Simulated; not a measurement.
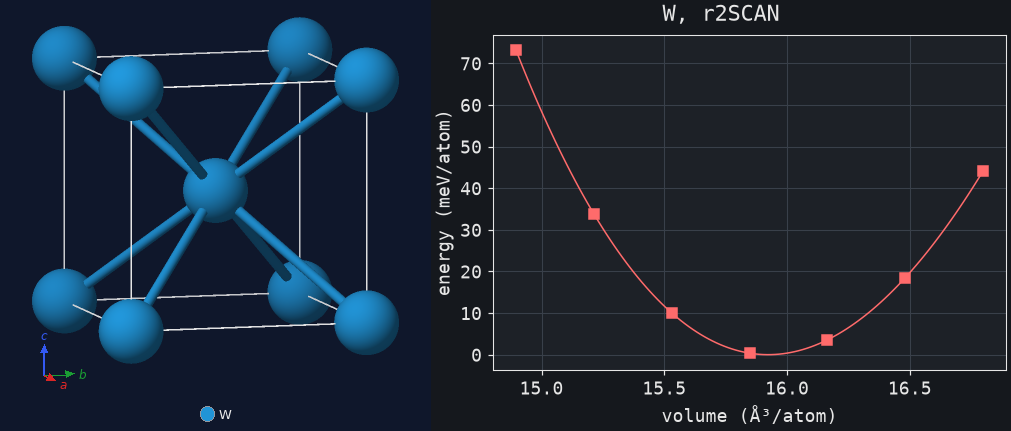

Plotted: energy against volume for W, space group Im-3m (No. 229). The conventional cell is drawn beside the plot.

The given structure:
```
W
1.0
    -1.58234    1.58234    1.58234
     1.58234   -1.58234    1.58234
     1.58234    1.58234   -1.58234
W
1
Direct
  0.00000 0.00000 0.00000
```

How it was computed, with an electronic-structure code: plane-wave DFT, no spin polarisation; energies at scaled volumes of the given cell, shape and fractions fixed, counted from the fit's minimum, third-order Birch-Murnaghan fit. Level: r2SCAN.

- k mesh: 12×12×12
- occupations: Fermi–Dirac
- smearing width: 0.05 eV
- potentials: built-in PAW
- wave cutoff: 500 eV
- density cutoff: 2000 eV

This calculation gives: equilibrium volume 15.92 Å³/atom and bulk modulus 319 GPa.

Now the level changes from r2SCAN to PBE. The second calculation uses wave cutoff 420.0 eV. Predict the effect.

The equilibrium volume rises from 15.92 to 16.15 Å³/atom (+1.4 %) and the bulk modulus falls from 319 to 300 GPa (−6.0 %).

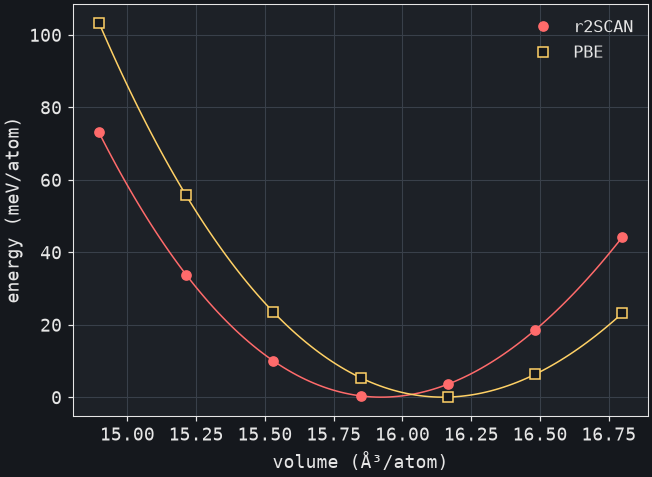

The two results together.

V0 and the bulk modulus come from third-order Birch–Murnaghan fits.

Wall-clock times: PBE single point (7 runs), 0.44 to 0.59 s each; r2SCAN single point (7 runs), 0.89 to 1.1 s each; PBE equation of state, 3.4 s; r2SCAN equation of state, 7.5 s. They ran on 2 threads of Arm Neoverse V2. Each time covers all that its run computed. The hosts were shared with other jobs. The program was a development build.
